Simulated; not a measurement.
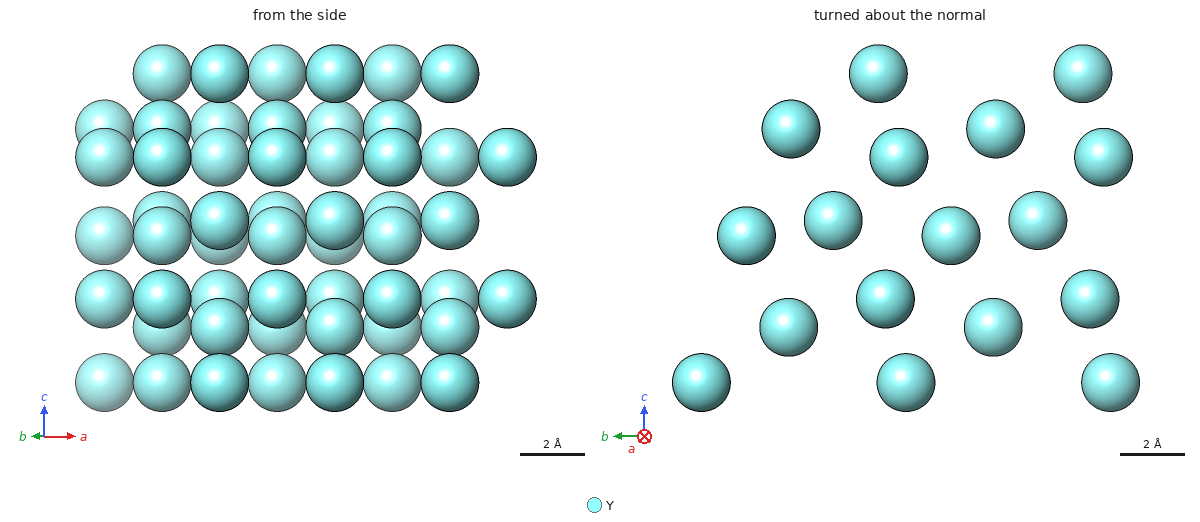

A spheres-only picture of a periodic slab, seen from the side and turned about the normal. The surface normal points up in side views; the vacuum is left out. 3×2 cells are drawn in the plane, with atoms at the edges repeated.

The cell holds 8 Y. The slab was cut from bulk Y (P6_3/mmc).

**Estimate the thickness.**

About 10 Å from the lowest to the highest atom.

**Give the Miller indices of the face.**

(1 0 1).

Results below were computed with an electronic-structure code, DFT PBEsol, scalar-relativistic, plane waves, PAW; the settings were a cutoff energy of 420 eV, the zone sampled with 10×6×1 points, Gaussian smearing of 0.1 eV, no spin polarisation.

**What work functions does the calculation give?**

2.87 eV on both faces.

Source of the structure: a structure based on an entry of the Crystallography Open Database, from which, or from its relaxed cell, a slab was cut. The atoms were relaxed in a fixed cell with the program, DFT PBEsol, scalar-relativistic, plane waves, PAW.

The PBEsol relaxation behind this (8 atoms in its input) took 15 min on one thread (processor not recorded). The program was a development build.
